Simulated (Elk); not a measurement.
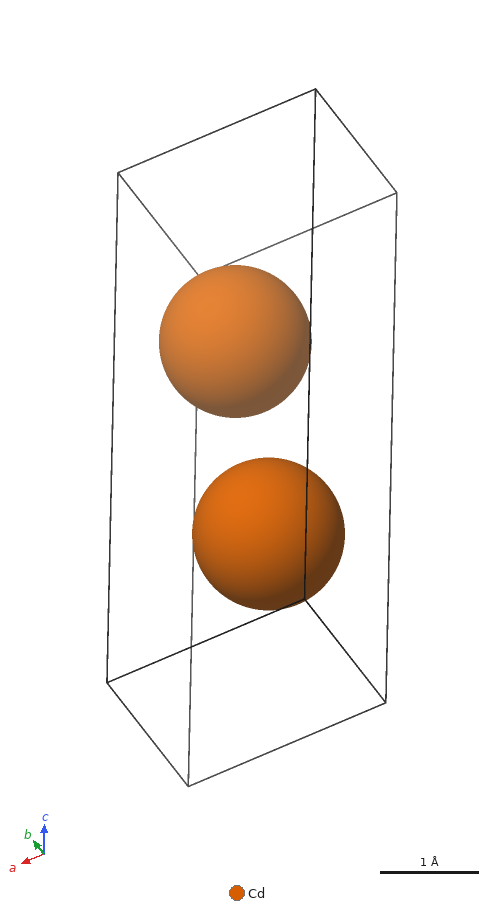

A spheres-only picture of a crystal structure, seen from a general direction. One unit cell is framed, with atoms on its boundary repeated.

Size of the cell: a = 2.980 Å, b = 3.018 Å, c = 5.619 Å, α = 90.62°, β = 91.71°, γ = 121.27°.

How many atoms are there in one cell?

Answer. 2 (cadmium), counting shared atoms by their share.

Name the symmetric structure of which this is a distorted version.

Answer. Strictly the space group is P-1 (No. 2, within 0.01 Å). It is a distorted form of a primitive hexagonal structure, space group P6_3/mmc (No. 194) within 0.45 Å: hexagonal close-packed (Mg type).

The model was built from a structure as deposited in the Crystallography Open Database. The cell was then strained or its atoms displaced on purpose. It went into a calculation with Elk.

Run time: the Elk run behind this (2 atoms in its input) needed 3.4 min (wall time) on one thread of Intel Xeon Platinum 8488C (Sapphire Rapids). Command: `OMP_NUM_THREADS=1 elk`. The host was shared with other jobs, which can slow a run.
